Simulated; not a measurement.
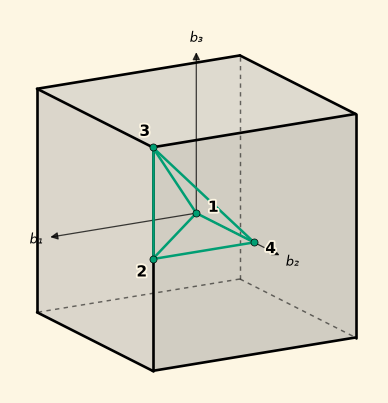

For TiPd₃, the geometry relaxed with DFT r2SCAN, scalar-relativistic, plane waves, PAW: the first Brillouin zone of a simple cubic lattice (cP; extended symbol cP2) is drawn with its special points numbered. All values are computed from the atomic coordinates in the standard setting (tolerance 0.002 Å).

a = 3.893 Å, b = 3.893 Å, c = 3.893 Å, α = 90.00°, β = 90.00°, γ = 90.00°.

Labels and path follow the convention of Hinuma et al. (2017), as computed by seekpath; the arrows show the directions of the reciprocal primitive vectors b₁, b₂, b₃, in which coordinates are given.

Which special point is each number?

Answer.
```tsv
no.	label	coordinates
1	Γ	(0, 0, 0)
2	M	(1/2, 1/2, 0)
3	R	(1/2, 1/2, 1/2)
4	X	(0, 1/2, 0)
```

Run time: a run of the r2SCAN cell relaxation behind this (4 atoms in its input) took 81 s on one thread of Intel Xeon Platinum 8259CL (Skylake/Cascade Lake). The host was shared, and the program was a development build.
